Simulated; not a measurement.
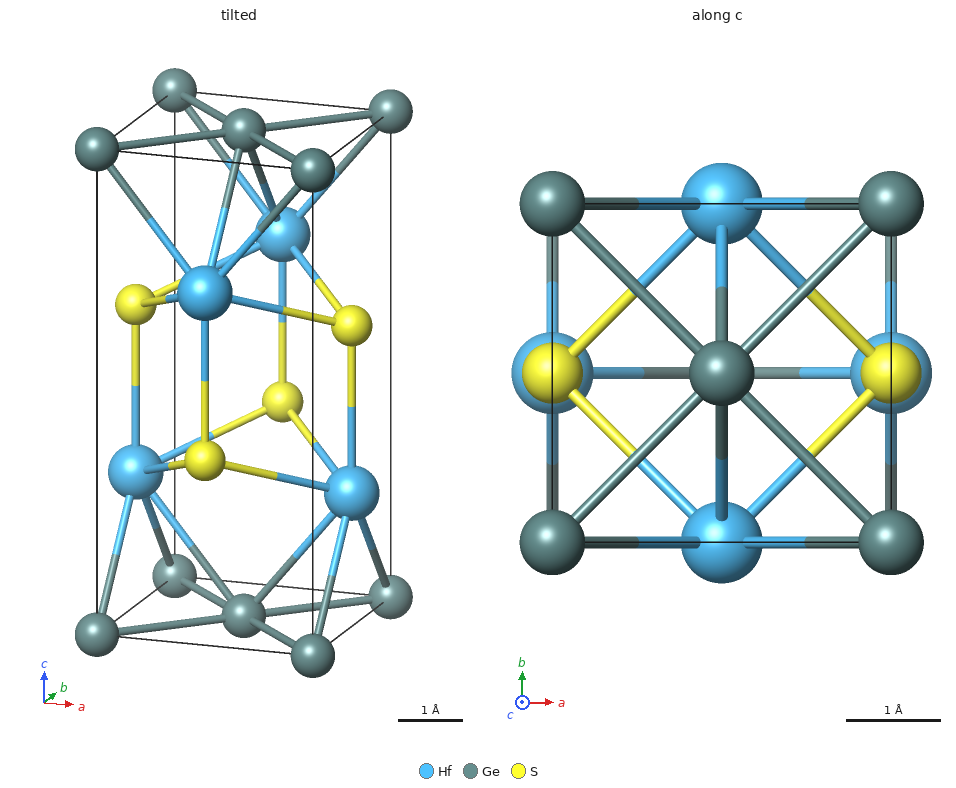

Shown here is a ball-and-stick view of the crystal, taken slightly off an axis and along the c axis. The conventional unit cell is drawn as a box. Cell: a = 3.64 Å, b = 3.64 Å, c = 7.99 Å, α = 90.00°, β = 90.00°, γ = 90.00°.

The starting point was a structure as deposited in the Crystallography Open Database. Earlier steps of the study may have refined or changed the cell and positions. A calculation with the program used it as input.

Q: Give a description of the structure.

A: It has the composition HfGeS. The structure has P4/nmm (No. 129) symmetry and a primitive tetragonal lattice. The prototype is PbFCl type. One cell contains 2 Hf, 2 Ge, 2 S, 6 atoms in all. The neighbours of Hf are five S and four Ge (about 2.7 Å to S, 2.9 Å to Ge). Each Ge is bonded to four Hf and four Ge (about 2.9 Å to Hf, 2.6 Å to Ge). Around each S lie five Hf at about 2.7 Å. Not all metal-metal contacts are counted. The bonds build a three-dimensional framework.

Results below were computed with an electronic-structure code, DFT PBE, scalar-relativistic, plane waves, PAW; the settings were plane waves up to 420 eV, a 10×10×6 k-point grid, Gaussian smearing of 0.1 eV, no spin polarisation.

Q: Does it come out as a metal, or with a gap?

A: A metal: bands cross the Fermi level.

Q: What are the atomic charges by Bader's partition?

A: Hf +1.77 e; Ge -0.58 e; S -1.19 e.

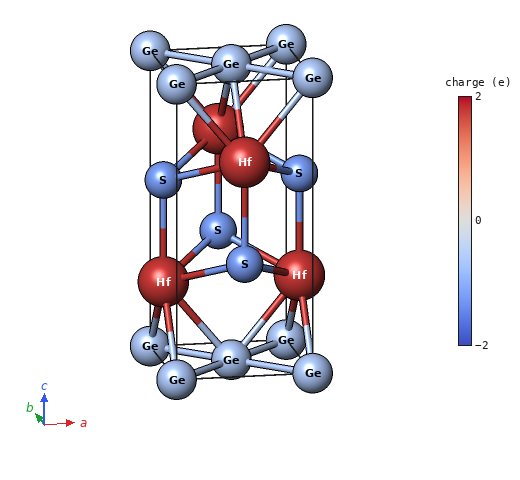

The atoms coloured by those charges. The run's cell of 6 atoms is drawn.

Q: Is the structure in equilibrium?

A: Yes. All forces vanish to within 0.01 eV/Å. The pressure is 0.0 GPa, close to zero.

Run time: the PBE single point behind this (6 atoms in its input) took 94 s on one thread (processor not recorded). The program was a development build.
